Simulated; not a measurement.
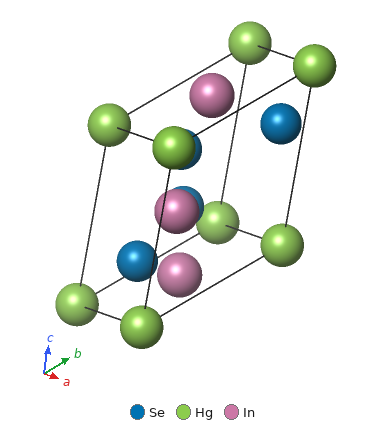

This spheres-only model is shown slightly off an axis. The simulation cell is outlined; an atom on or near a face, edge or corner is repeated at each equivalent position.

```xyz
7
Lattice="0.0000 5.8167 0.0000 5.8167 0.0000 0.0000 2.9083 2.9083 -5.9539" Properties=species:S:1:pos:R:3 pbc="T T T"
Se    4.4788    4.2462   -4.3225
Se    1.3378    4.2462   -1.6314
Se    7.1545    7.3872   -4.3225
Se    4.4788    1.5705   -1.6314
Hg    0.0000    0.0000    0.0000
In    2.9083    5.8167   -2.9770
In    2.9083    2.9083    0.0000
```

All computed values are from DFT, PAW plane waves, PBEsol. Settings: a basis cut at 420 eV, a 5×5×5 sampling of the Brillouin zone, Fermi-Dirac smearing of 0.079 eV, no spin polarisation.

How charged are the atoms, by the Bader scheme?

Answer. In +0.98 e; Hg +0.30 e; Se -0.56 e.

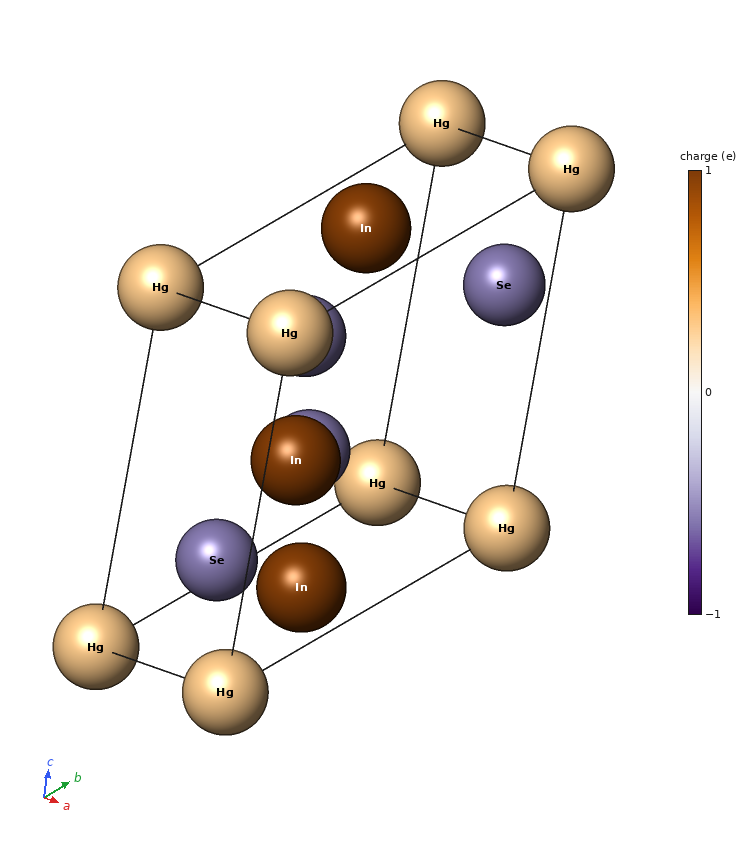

The atoms coloured by those charges.

Note that this is a structure as deposited in the Crystallography Open Database, scaled to 102.8 % of the listed volume, and that it hasn't been relaxed. It went into a calculation with the program.

Timing: the run behind this (7 atoms in its input) took 2.7 min of wall time on one thread (processor not recorded). The program was a development build.
